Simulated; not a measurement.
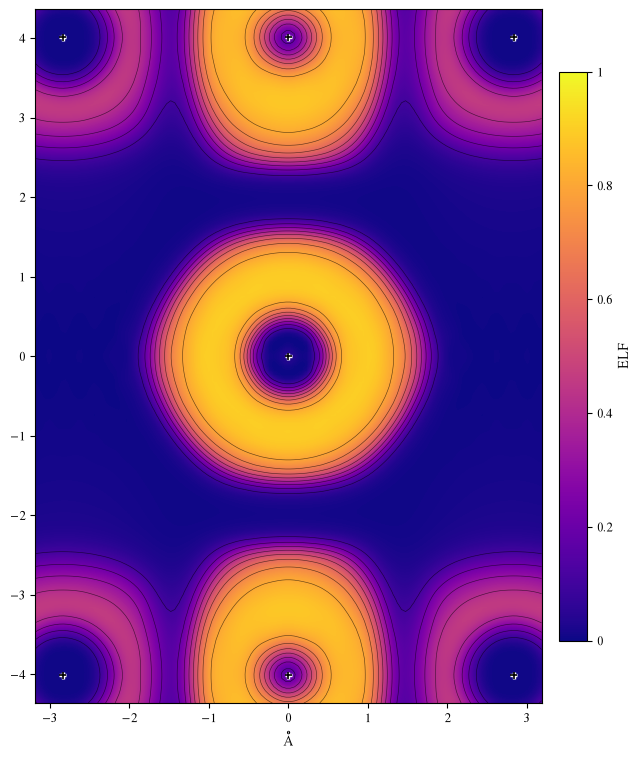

The ELF on a plane through atoms (crosses mark nuclei in the plane).

Level of theory: DFT r2SCAN, scalar-relativistic, plane waves, PAW.

Candidates:
A. CsPbCl$_{3}$, a = 5.67 Å, b = 5.67 Å, c = 5.67 Å, α = 90.00°, β = 90.00°, γ = 90.00°. Space group Pm-3m.
B. KCrO$_{2}$, a = 3.04 Å, b = 3.04 Å, c = 17.89 Å, α = 90.00°, β = 90.00°, γ = 120.00°. Space group R-3m; computed pressure about −8 GPa in this cell; computed without spin polarisation.

### Which system is this?

Candidate A: CsPbCl$_{3}$ on the (011) plane of the conventional cell, which holds Cs, Pb and Cl. Pb–Cl (2.84 Å): the ELF peaks at about 0.85 in the valence shell of Cl, 0.8 Å from its nucleus, and drops to about 0.15 between the two atoms. Cs–Cl (4.01 Å): the ELF is about 0 at the midpoint (a closed-shell, largely ionic contact).

Wall times: r2SCAN single point (4 atoms), 33 s on one thread of Arm Neoverse V2; r2SCAN cell relaxation (5 atoms), 37 s on 2 threads of Arm Neoverse V1. The times give a sense of scale, and aren't a controlled comparison. The hosts were shared, and the program was a development build.
